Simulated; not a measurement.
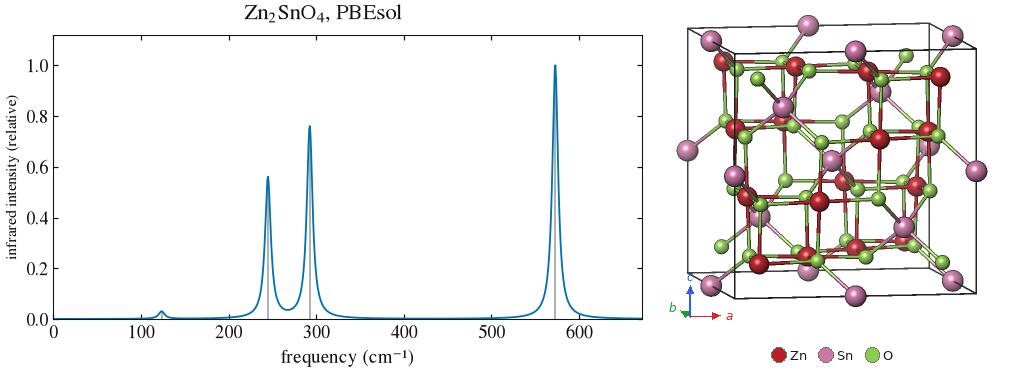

Method: perturbation theory at the zone centre of a relaxed insulator, optical modes (intensities summed over a level), dielectric tensors and Born charges, a negative frequency is imaginary, spin-unpolarised plane waves. Level: PBEsol.

- periodic directions: 3
- potentials: PAW
- wave cutoff: 420 eV
- k mesh: 4×4×4

Starting cell:
```yaml
crystal:
  lattice:
    - [0.00000, 4.31838, 4.31838]
    - [4.31838, 0.00000, 4.31838]
    - [4.31838, 4.31838, 0.00000]
  atoms:
    - { symbol: Zn, position: [0.12500, 0.62500, 0.62500] }
    - { symbol: Zn, position: [0.62500, 0.12500, 0.62500] }
    - { symbol: Zn, position: [0.62500, 0.62500, 0.12500] }
    - { symbol: Zn, position: [0.62500, 0.62500, 0.62500] }
    - { symbol: Sn, position: [0.00000, 0.00000, 0.00000] }
    - { symbol: Sn, position: [0.25000, 0.25000, 0.25000] }
    - { symbol: O, position: [0.39748, 0.86751, 0.86751] }
    - { symbol: O, position: [0.86751, 0.39748, 0.86751] }
    - { symbol: O, position: [0.86751, 0.86751, 0.39748] }
    - { symbol: O, position: [0.86751, 0.86751, 0.86751] }
    - { symbol: O, position: [0.85252, 0.38249, 0.38249] }
    - { symbol: O, position: [0.38249, 0.85252, 0.38249] }
    - { symbol: O, position: [0.38249, 0.38249, 0.85252] }
    - { symbol: O, position: [0.38249, 0.38249, 0.38249] }
```

Infrared spectrum of the zone-centre phonons for Zn₂SnO₄, space group Fd-3m (No. 227). Lines are broadened by Lorentzians of 8 cm⁻¹ full width; the spectrum is scaled to its strongest line. These are zero-field (TO) frequencies; inactive modes don't show. The conventional cell is drawn beside the plot.

The strongest infrared line is at 572.8 cm⁻¹, followed by 292.6 (76 % of it) and 244.9 (56 % of it).

Keep in mind: empty bands loosely converged; response not fully shown to be converged on the k mesh; reference bands not vouched for.

The PBEsol phonon run behind this took 45 s of wall time on one NVIDIA H100 GPU, with 2 threads of AMD EPYC 7R13 (Zen 3). The host was shared, and the program was a development build.
